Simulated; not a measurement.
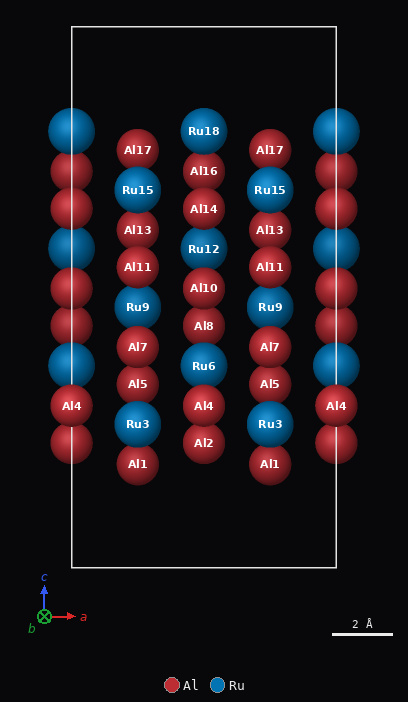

Fig. 1: The structure (spheres-only view of the 2 × 1 repeat of the cell, with the vacuum cut short, along the b axis; atoms are numbered from 1 in the order of the input). An atom can appear more than once, as a periodic image.

# Two runs on Al2Ru

System: Al2Ru (slab, 18 atoms in the cell).
Method of the first run: DFT PBE, scalar-relativistic, plane waves, PAW, no spin polarisation.

The structure derives from a Materials Project entry. Text and figures count atoms from 1; the logs count them from 0 in places.

**The input, the first run**
```yaml
crystal:
  lattice:
    - [4.4543674356, 0.0, 0.0]
    - [0.0, 4.7869113598, 0.0]
    - [0.0, 0.0, 26.2003068376]
  atoms:
    - { symbol: Al, position: [0.5, 0.7502776404, 0.2862561895] }
    - { symbol: Al, position: [0.0, 0.4661941527, 0.3135376954] }
    - { symbol: Ru, position: [0.5, 0.2164717931, 0.337519385] }
    - { symbol: Al, position: [0.0, 0.9667494336, 0.3615010746] }
    - { symbol: Al, position: [0.5, 0.6826659459, 0.3887825805] }
    - { symbol: Ru, position: [0.0, 0.4329435863, 0.4127642701] }
    - { symbol: Al, position: [0.5, 0.1832212267, 0.4367459597] }
    - { symbol: Al, position: [0.0, 0.899137739, 0.4640274656] }
    - { symbol: Ru, position: [0.5, 0.6494153794, 0.4880091552] }
    - { symbol: Al, position: [0.0, 0.3996930199, 0.5119908448] }
    - { symbol: Al, position: [0.5, 0.1156095322, 0.5392723507] }
    - { symbol: Ru, position: [0.0, 0.8658871726, 0.5632540403] }
    - { symbol: Al, position: [0.5, 0.616164813, 0.5872357299] }
    - { symbol: Al, position: [0.0, 0.3320813253, 0.6145172358] }
    - { symbol: Ru, position: [0.5, 0.0823589657, 0.6384989254] }
    - { symbol: Al, position: [0.0, 0.8326366062, 0.662480615] }
    - { symbol: Al, position: [0.5, 0.5485531185, 0.6897621209] }
    - { symbol: Ru, position: [0.0, 0.2988307589, 0.7137438105] }
basis:
  ecutwfc: 420
kpoints:
  mp_grid: { grid: [8, 7, 1] }
hamiltonian:
  xc: pbe
scf:
  occupations: { method: methfessel_paxton, width: 0.2 }
output:
  forces: true
  stress: true
  eigenvalues: true
efield:
  axis: 3
  dipole_correction: true
  ramp_width: 0.04
```

Command:
```bash
dft run input.yaml --threads 2 --pin off --max-ram 5120MiB --backend cpu --events-out ev --progress --plain --runs-dir out
```

Hardware: 2 threads of Intel Xeon (Granite Rapids), 32 GiB of memory available, shared host.

**Output, shortened to warnings, some set-up lines, iterations and results (the first run)**
```
Basis set: ecut = 420 eV, 10855 PW (Γ), exchange–correlation on 60×64×360 points (8 copies of the dense FFT grid, shifted against one another)
Symmetry: 2 space group operations
k-points: 20 of 56 (time reversal used)
Initial density: superposition of atomic densities (neutral atoms: chi_scale 0, normalization atom), corrected by the library's trained network
[...]
SCF iter   1: F=—  HF=-41727.687021 eV  |F-HF|=—  |Δ(HF+E_count)|=         —  Δρ=4.48e-3  dr2=1.93e-1  ethr=1.77e-3  p=-0.001 e·Å  D=-3.46e-4 V/Å  ΔV_dip=0.01 eV  …
SCF iter   2: F=—  HF=-41727.700344 eV  |F-HF|=—  |Δ(HF+E_count)|=   1.33e-2  S|Δr|=    0.00e0  Δρ=4.55e-3  dr2=2.33e-1  ethr=1.46e-4  p=-0.019 e·Å  D=-6.21e-3 V/Å  …
SCF iter   3: F=—  HF=-41727.682819 eV  |F-HF|=—  |Δ(HF+E_count)|=   1.75e-2  S|Δr|=    0.00e0  Δρ=3.00e-3  dr2=9.80e-2  ethr=1.46e-4  p=-0.012 e·Å  D=-3.97e-3 V/Å  …
SCF iter   4: F=—  HF=-41727.672237 eV  |F-HF|=—  |Δ(HF+E_count)|=   1.06e-2  S|Δr|=    0.00e0  Δρ=4.57e-4  dr2=1.86e-3  ethr=7.42e-5  p=-0.011 e·Å  D=-3.55e-3 V/Å  …
SCF iter   5: F=—  HF=-41727.671797 eV  |F-HF|=—  |Δ(HF+E_count)|=   4.40e-4  S|Δr|=    0.00e0  Δρ=4.11e-4  dr2=1.94e-3  ethr=1.41e-6  p=-0.010 e·Å  D=-3.30e-3 V/Å  …
SCF iter   6: F=—  HF=-41727.671704 eV  |F-HF|=—  |Δ(HF+E_count)|=   9.29e-5  S|Δr|=    0.00e0  Δρ=1.72e-4  dr2=3.11e-4  ethr=1.41e-6  p=-0.010 e·Å  D=-3.12e-3 V/Å  …
SCF iter   7: F=—  HF=-41727.671699 eV  |F-HF|=—  |Δ(HF+E_count)|=   4.76e-6  S|Δr|=    0.00e0  Δρ=7.34e-5  dr2=5.56e-5  ethr=2.35e-7  p=-0.009 e·Å  D=-2.95e-3 V/Å  …
SCF iter   8: F=—  HF=-41727.671466 eV  |F-HF|=—  |Δ(HF+E_count)|=   2.33e-4  S|Δr|=    0.00e0  Δρ=3.48e-5  dr2=1.19e-5  ethr=4.21e-8  p=-0.009 e·Å  D=-2.84e-3 V/Å  …
SCF iter   9: F=—  HF=-41727.671468 eV  |F-HF|=—  |Δ(HF+E_count)|=   2.34e-6  S|Δr|=    0.00e0  Δρ=1.69e-5  dr2=3.57e-6  ethr=9.05e-9  p=-0.009 e·Å  D=-2.75e-3 V/Å  …
SCF iter  10: F=—  HF=-41727.671469 eV  |F-HF|=—  |Δ(HF+E_count)|=   5.69e-7  S|Δr|=    0.00e0  Δρ=6.06e-6  dr2=3.59e-7  ethr=2.70e-9  p=-0.008 e·Å  D=-2.69e-3 V/Å  …
SCF iter  11: F=-41727.671469 eV  HF=-41727.671469 eV  |F-HF|=2.07e-7  |Δ(HF+E_count)|=   2.62e-7  S|Δr|=    0.00e0  Δρ=2.71e-6  dr2=5.62e-8  ethr=7.58e-11  p=-0.008 e·Å  …
SCF 1 converged in 11 iterations: F = -41727.671469 eV  dr2 = 5.62e-8
SCF converged after 11 iterations
Stability not checked: this state was not tested for a lower state beside it, because cold or Methfessel-Paxton smearing, or corrected tetrahedra, fill the levels in a way that the test cannot read (fill_not_monotonic; see scf.lower_state_search)
Free energy (F): -41727.671469 eV
Harris-Foulkes:  -41727.671469 eV  (|F-HF|=2.07e-7)
Internal energy: -41727.672340 eV  (E = F + TS)
E sigma→0 (E₀):  -41727.671687 eV
Entropy (-TS):   0.000871 eV (0.048 meV/atom)
Fermi energy:    3.926945 eV
Step filling:    the computed levels leave a gap of 0.0033 eV = 0.0 smearing widths at the electron count; against every level under it full and every level over it empty, smearing changes F+E_penalty+E_count by -4.890 meV and its σ→0 estimate by -5.107 meV
Dipole field:    D = -0.002639 V/Å  (p = -0.008146 e·Å, saw-weighted, corrected)
Work function:   Φ+ = 4.0698 eV   Φ− = 4.0006 eV
Levels:          The Fermi level and band energies are counted from a zero that moves with the ramp; work functions are not
--- Per-component energies (eV) ---
  E_band       = -2137.246725
  E_kinetic    = 3377.029976
  E_local      = -109873.424166  (includes V_loc(G=0)·N_el)
  E_nonlocal   = 2188.996098
  E_hartree    = 52668.621552
  E_xc         = -1622.321799
  E_vxc        = -1785.132239  (∫ρ·V_xc dr)
  E_paw        = -26378.621702  (= ΣΔE_a)
  E_vpaw       = -1382.080897  (= ΣTr[D̂ρ^β])
  E_aug_tail   = -0.001070  (compensation charges beyond the density's cutoff)
  E_efield     = 0.000011  (sawtooth field / dipole correction)
  E_vefield    = 0.140283  (∫n·V_field dr)
  E_ewald      = 37912.048761
  E_smearing   = 0.000871  (= −TS)
  E_closure    = -0.000000  (closes the sum)
  Σ components = -41727.671469   (vs F -41727.671469, Δ=0.00e0)
--- Forces (eV/Å), atoms counted from 1 ---
  atom   1  Al     0.00000000     0.24688263     0.70714069
  atom   2  Al     0.00000000    -0.79317756    -0.28096422
  atom   3  Ru     0.00000000    -0.20082650     0.50899550
  atom   4  Al     0.00000000     0.46419746    -0.49042408
  atom   5  Al     0.00000000     0.02873602    -0.10455386
  atom   6  Ru     0.00000000     0.11785728     0.06698271
  atom   7  Al     0.00000000     0.09426548    -0.28347908
  atom   8  Al     0.00000000    -0.03935629     0.06286306
  atom   9  Ru     0.00000000     0.00878454    -0.07605642
  atom  10  Al     0.00000000     0.03696959    -0.00706958
  atom  11  Al     0.00000000    -0.08842487     0.33327464
  atom  12  Ru     0.00000000    -0.04193013    -0.18702406
  atom  13  Al     0.00000000     0.14210181     0.09441834
  atom  14  Al     0.00000000    -0.26908688     0.64682606
  atom  15  Ru     0.00000000    -0.01142580    -0.38393804
[...]
```

For the second run the input was changed thus:
```diff
-  occupations: { method: methfessel_paxton, width: 0.2 }
+  occupations: { method: cold, width: 0.2 }
```

Predict how the results change.

The free energy of the second run is 0.38 meV per atom higher, which measures how much it depends on this numerical setting. The largest force goes from 2.135 to 2.111 eV/Å. The number of SCF iterations is the same.

**Output, shortened to warnings, some set-up lines, iterations and results (the second run)**
```
Basis set: ecut = 420 eV, 10855 PW (Γ), exchange–correlation on 60×64×360 points (8 copies of the dense FFT grid, shifted against one another)
Symmetry: 2 space group operations
k-points: 20 of 56 (time reversal used)
Initial density: superposition of atomic densities (neutral atoms: chi_scale 0, normalization atom), corrected by the library's trained network
[...]
SCF iter   1: F=—  HF=-41727.679559 eV  |F-HF|=—  |Δ(HF+E_count)|=         —  Δρ=4.40e-3  dr2=1.65e-1  ethr=1.77e-3  p=-0.001 e·Å  D=-3.46e-4 V/Å  ΔV_dip=0.01 eV  …
SCF iter   2: F=—  HF=-41727.693247 eV  |F-HF|=—  |Δ(HF+E_count)|=   1.37e-2  S|Δr|=    0.00e0  Δρ=4.44e-3  dr2=2.07e-1  ethr=1.25e-4  p=-0.021 e·Å  D=-6.71e-3 V/Å  …
SCF iter   3: F=—  HF=-41727.683652 eV  |F-HF|=—  |Δ(HF+E_count)|=   9.59e-3  S|Δr|=    0.00e0  Δρ=3.80e-3  dr2=1.53e-1  ethr=1.25e-4  p=-0.011 e·Å  D=-3.46e-3 V/Å  …
SCF iter   4: F=—  HF=-41727.666388 eV  |F-HF|=—  |Δ(HF+E_count)|=   1.73e-2  S|Δr|=    0.00e0  Δρ=7.87e-4  dr2=6.68e-3  ethr=1.16e-4  p=-0.009 e·Å  D=-2.97e-3 V/Å  …
SCF iter   5: F=—  HF=-41727.665044 eV  |F-HF|=—  |Δ(HF+E_count)|=   1.34e-3  S|Δr|=    0.00e0  Δρ=4.29e-4  dr2=2.15e-3  ethr=5.06e-6  p=-0.009 e·Å  D=-2.83e-3 V/Å  …
SCF iter   6: F=—  HF=-41727.664881 eV  |F-HF|=—  |Δ(HF+E_count)|=   1.63e-4  S|Δr|=    0.00e0  Δρ=1.35e-4  dr2=2.08e-4  ethr=1.63e-6  p=-0.008 e·Å  D=-2.74e-3 V/Å  …
SCF iter   7: F=—  HF=-41727.664891 eV  |F-HF|=—  |Δ(HF+E_count)|=   9.47e-6  S|Δr|=    0.00e0  Δρ=5.69e-5  dr2=3.61e-5  ethr=1.58e-7  p=-0.008 e·Å  D=-2.49e-3 V/Å  …
SCF iter   8: F=—  HF=-41727.664647 eV  |F-HF|=—  |Δ(HF+E_count)|=   2.43e-4  S|Δr|=    0.00e0  Δρ=3.55e-5  dr2=1.34e-5  ethr=2.74e-8  p=-0.007 e·Å  D=-2.32e-3 V/Å  …
SCF iter   9: F=—  HF=-41727.664648 eV  |F-HF|=—  |Δ(HF+E_count)|=   8.08e-7  S|Δr|=    0.00e0  Δρ=1.60e-5  dr2=3.59e-6  ethr=1.02e-8  p=-0.007 e·Å  D=-2.22e-3 V/Å  …
SCF iter  10: F=—  HF=-41727.664648 eV  |F-HF|=—  |Δ(HF+E_count)|=   2.16e-7  S|Δr|=    0.00e0  Δρ=7.36e-6  dr2=5.63e-7  ethr=2.72e-9  p=-0.007 e·Å  D=-2.15e-3 V/Å  …
SCF iter  11: F=-41727.664649 eV  HF=-41727.664649 eV  |F-HF|=2.16e-7  |Δ(HF+E_count)|=   3.69e-7  S|Δr|=    0.00e0  Δρ=2.86e-6  dr2=7.83e-8  ethr=7.58e-11  p=-0.007 e·Å  …
SCF 1 converged in 11 iterations: F = -41727.664649 eV  dr2 = 7.83e-8
SCF converged after 11 iterations
Stability not checked: this state was not tested for a lower state beside it, because cold or Methfessel-Paxton smearing, or corrected tetrahedra, fill the levels in a way that the test cannot read (fill_not_monotonic; see scf.lower_state_search)
Free energy (F): -41727.664649 eV
Harris-Foulkes:  -41727.664649 eV  (|F-HF|=2.16e-7)
Internal energy: -41727.673957 eV  (E = F + TS)
E sigma→0 (E₀):  -41727.667752 eV
Entropy (-TS):   0.009307 eV (0.517 meV/atom)
Fermi energy:    3.930090 eV
Step filling:    the computed levels leave a gap of 0.0016 eV = 0.0 smearing widths at the electron count; against every level under it full and every level over it empty, smearing changes F+E_penalty+E_count by +3.469 meV and its σ→0 estimate by +0.366 meV
Dipole field:    D = -0.002132 V/Å  (p = -0.006583 e·Å, saw-weighted, corrected)
Work function:   Φ+ = 4.0561 eV   Φ− = 4.0002 eV
Levels:          The Fermi level and band energies are counted from a zero that moves with the ramp; work functions are not
--- Per-component energies (eV) ---
  E_band       = -2136.539702
  E_kinetic    = 3377.066586
  E_local      = -109874.206146  (includes V_loc(G=0)·N_el)
  E_nonlocal   = 2189.012793
  E_hartree    = 52669.364311
  E_xc         = -1622.328963
  E_vxc        = -1785.141605  (∫ρ·V_xc dr)
  E_paw        = -26378.630234  (= ΣΔE_a)
  E_vpaw       = -1382.093556  (= ΣTr[D̂ρ^β])
  E_aug_tail   = -0.001070  (compensation charges beyond the density's cutoff)
  E_efield     = 0.000007  (sawtooth field / dipole correction)
  E_vefield    = 0.113364  (∫n·V_field dr)
  E_ewald      = 37912.048761
  E_smearing   = 0.009307  (= −TS)
  E_closure    = -0.000000  (closes the sum)
  Σ components = -41727.664649   (vs F -41727.664649, Δ=0.00e0)
--- Forces (eV/Å), atoms counted from 1 ---
  atom   1  Al     0.00000000     0.24942643     0.70169206
  atom   2  Al     0.00000000    -0.79451193    -0.26612666
  atom   3  Ru     0.00000000    -0.20156853     0.47819521
  atom   4  Al     0.00000000     0.45777696    -0.46820775
  atom   5  Al     0.00000000     0.03201191    -0.09366497
  atom   6  Ru     0.00000000     0.11796565     0.05902211
  atom   7  Al     0.00000000     0.08910316    -0.27445675
  atom   8  Al     0.00000000    -0.03388903     0.05276907
  atom   9  Ru     0.00000000     0.01337792    -0.06576192
  atom  10  Al     0.00000000     0.03106373    -0.01167480
  atom  11  Al     0.00000000    -0.08461263     0.31829102
  atom  12  Ru     0.00000000    -0.04192168    -0.17065471
  atom  13  Al     0.00000000     0.14067953     0.07525590
  atom  14  Al     0.00000000    -0.26735773     0.63111391
  atom  15  Ru     0.00000000    -0.01507019    -0.36126203
[...]
```

**The two runs side by side**

| quantity | the first run | the second run |
| --- | --- | --- |
| outcome | converged | converged |
| free energy per atom (eV) | −2318.2040 | −2318.2036 |
| gap on the mesh (eV) | 0.00 | 0.00 |
| work function (eV) | 4.07 | 4.06 |
| largest force (eV/Å) | 2.135 | 2.111 |
| SCF iterations | 11 | 11 |
| irreducible k-points | 20 | 20 |
| plane waves at Γ | 10855 | 10855 |
| wall time (shared host) | 29 s | 31 s |
